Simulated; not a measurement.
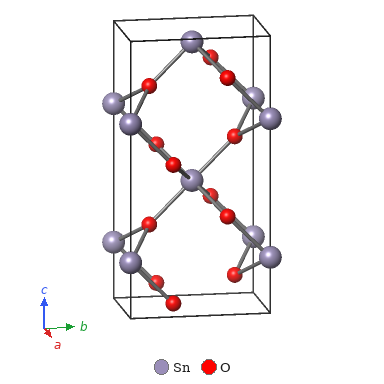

System: SnO₂, space group P4_2/mnm (No. 136). The picture shows the cell.

Starting cell:
```xyz
12
Lattice="0.0000 0.0000 -3.2007 -4.7598 0.0000 0.0000 0.0000 9.5201 0.0000" Properties=species:S:1:pos:R:3 pbc="T T T"
Sn   -2.3799    9.0584   -1.6004
Sn   -2.3799    4.2983   -1.6004
Sn    0.0000    1.9183   -3.2007
Sn    0.0000    6.6784   -3.2007
O    -3.3040    8.1347    0.0000
O    -3.3040    3.3747    0.0000
O    -0.9241    7.6020   -1.6004
O    -0.9241    2.8420   -1.6004
O    -3.8358    0.9947   -1.6004
O    -3.8358    5.7547   -1.6004
O    -1.4558    0.4619   -3.2007
O    -1.4558    5.2220   -3.2007
```

Method: rigid slide of a crystal across a plane by tilting cell vector c, one fault a cell, unrelaxed, by plane-wave density functional theory with PAW datasets, free energies less that of the undisturbed cell; scalar-relativistic. Level: r2SCAN, no spin polarisation.

wave cutoff 500 eV; k mesh 8×6×3; occupations Gaussian; smearing width 0.05 eV; k shift (0, 0, 0) (mesh steps); start relaxed; height of the cut 0 (fraction of cell vector c); slip vector (0, 1) (multiples of cell vectors a and b).

Describe the result: the fault energy, shear traction and gap on the k mesh against slip. The slip takes the values 0.0000, 0.0833, 0.1667, 0.2500, 0.3333, 0.4167, 0.5000, 0.5833, 0.6667, 0.7500, 0.8333, 0.9167.

The highest fault energy among the points, a lower bound to the barrier to rigid slip along this vector, is 12200 mJ/m² at slip 0.667; no local minimum, hence no metastable fault, shows among the points. The shear traction goes from 0 GPa at slip 0.0000 to −65 GPa at 0.9167, not monotonically, with a high of 82 GPa at 0.5833 and a low of −127 GPa at 0.8333. The gap on the k mesh is closed at 5 of the 12 points and is largest, 1.768 eV, at 0.0000. The spacing at cut is 0.923 Å.

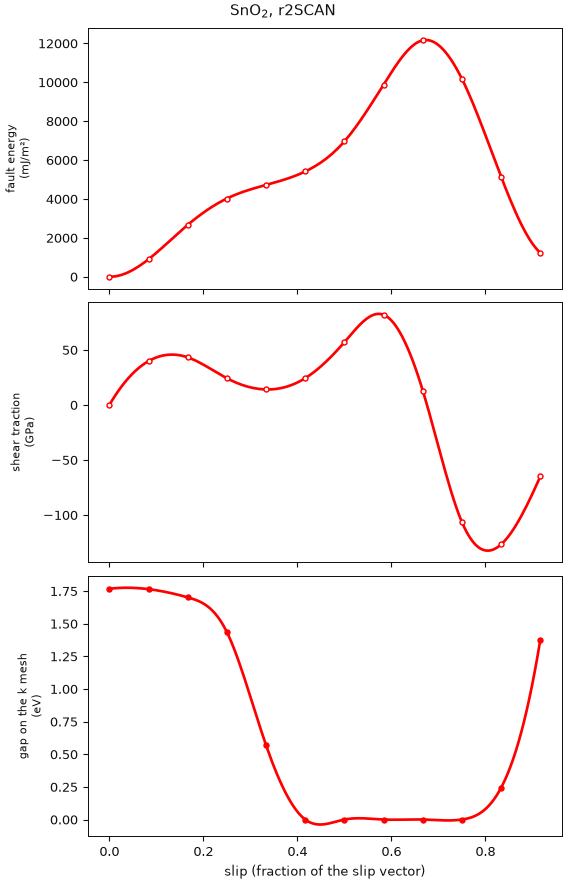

Limits of the calculation: gap closes along the scan on a mesh chosen for the insulator; odd k mesh can miss points on the zone edge.

Cost: 12 of the runs behind this (r2SCAN single point; inputs of 12 atoms) took 11 to 37 s of wall time each (median 26 s), on 2 threads of Intel Xeon 6975P-C (Granite Rapids). Launch command: `dft run input.yaml --threads 2 --pin off --max-ram 5120MiB --backend cpu --events-out ev --progress --plain --runs-dir out`. The hosts were shared, and the program was a development build.
